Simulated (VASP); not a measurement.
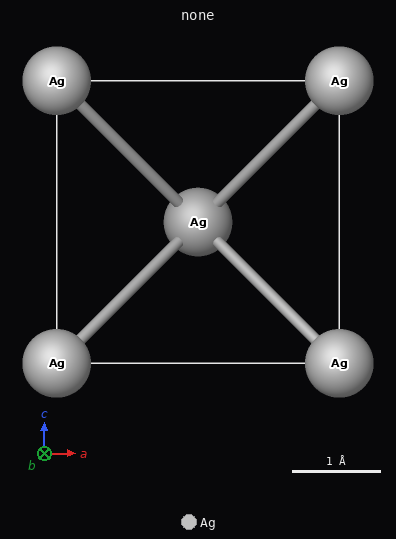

Crystalline Ag (set up in Im-3m), relaxed (cell and atoms) with several dispersion corrections. The picture shows the result with none. A ball-and-stick model of the conventional cell (2 times the calculation's cell), seen along the b axis. Lengths and directions refer to the drawn axes.

Computed with VASP 6.6.1: PBEsol, VASP PAW PBE potentials, recommended. Settings: plane-wave cutoff 600 eV; k-point mesh 11 × 11 × 11; occupations fermi-dirac; smearing width 0.05 eV; no spin polarisation.

| dispersion correction | volume (Å³/atom) | a (Å) |
| --- | --- | --- |
| none | 16.765 | 3.225 |
| D4 | 16.354 | 3.198 |
| rVV10 | 16.637 | 3.216 |
| D3 | 16.270 | 3.193 |
| D3(BJ) | ? | ? |

> Fill in the missing row.

With D3(BJ) the volume is the smallest of the series, below D3 (16.270). The calculation gives 16.037 Å³/atom (a = 3.177 Å). In order of volume: D3(BJ) < D3 < D4 < rVV10 < none; the spread is 4.5 %.

Cost: 5 timed runs behind this took 15 to 68 s of wall time each (median 16 s), on one MPI rank of Intel Xeon Platinum 8259CL (Skylake/Cascade Lake). For example: PBEsol cell relaxation, 15 s; PBEsol+D4 cell relaxation, 18 s. This isn't a like-for-like benchmark. The hosts were shared, so the times are rough.
